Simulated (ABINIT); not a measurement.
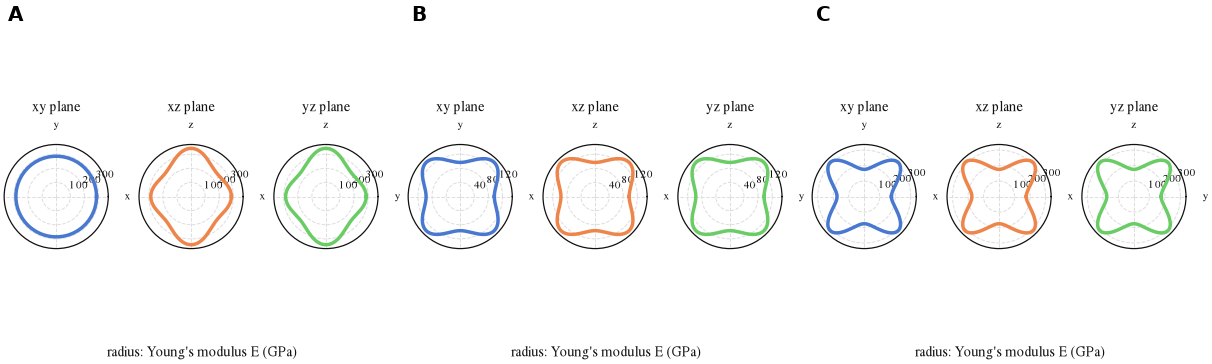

Each panel shows the Young's modulus as a function of direction in the xy, xz and yz planes for one of these solids: AlN, F-43m (No. 216), 10.5 Å³/atom; GaN, P6_3mc (No. 186), 11.4 Å³/atom; GaP, F-43m (No. 216), 20.1 Å³/atom.

How it was computed, with ABINIT 10.8.3: plane-wave DFT, no spin polarisation; elastic constants in Voigt order on the axes of the given cell. Level: PBEsol.

### Match the panels to the solids.

A is GaN (E along x, y, z: 286, 286, 342 GPa); B is GaP (E along x, y, z: 96.8, 96.8, 96.8 GPa); C is AlN (E along x, y, z: 176, 176, 176 GPa).

Time and hardware: 3 timed runs behind this (PBEsol elastic-constant) needed 3.9 to 54 min of wall time each, on 1 to 4 threads or MPI ranks of various AMD EPYC, Arm Neoverse and Intel Xeon processors. Shared hosts.
